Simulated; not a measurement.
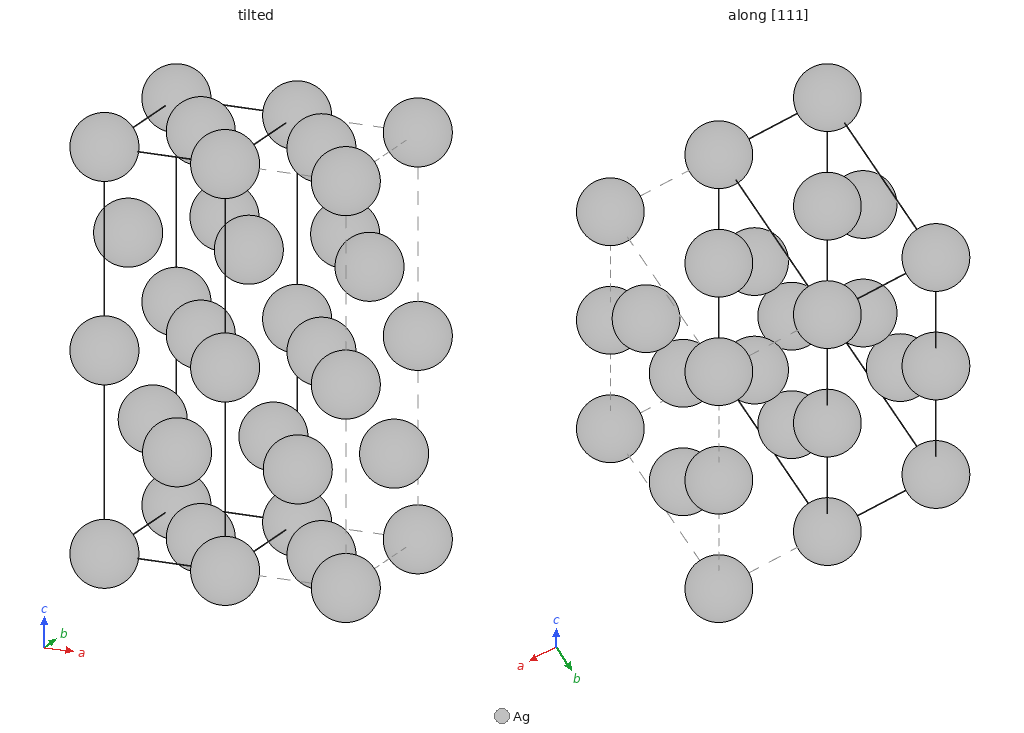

The crystal in a spheres-only representation, seen slightly off an axis and along [111]. One conventional unit cell is drawn solid; the view covers 2×1×1 cells.

- The element is silver.
- The lattice is base-centred monoclinic and the space group C2/c (No. 15).
- The cell holds eight atoms.
- The coordination shell of Ag holds twelve Ag.

It goes back to a structure listed in the Materials Project. Later steps of the study changed the cell or its atoms. The atoms were relaxed in a fixed cell with the program, DFT PBEsol, scalar-relativistic, plane waves, PAW.

A run of the PBEsol relaxation behind this took 2.8 min of wall time on one thread of Intel Xeon Platinum 8488C (Sapphire Rapids). Shared host; development build.
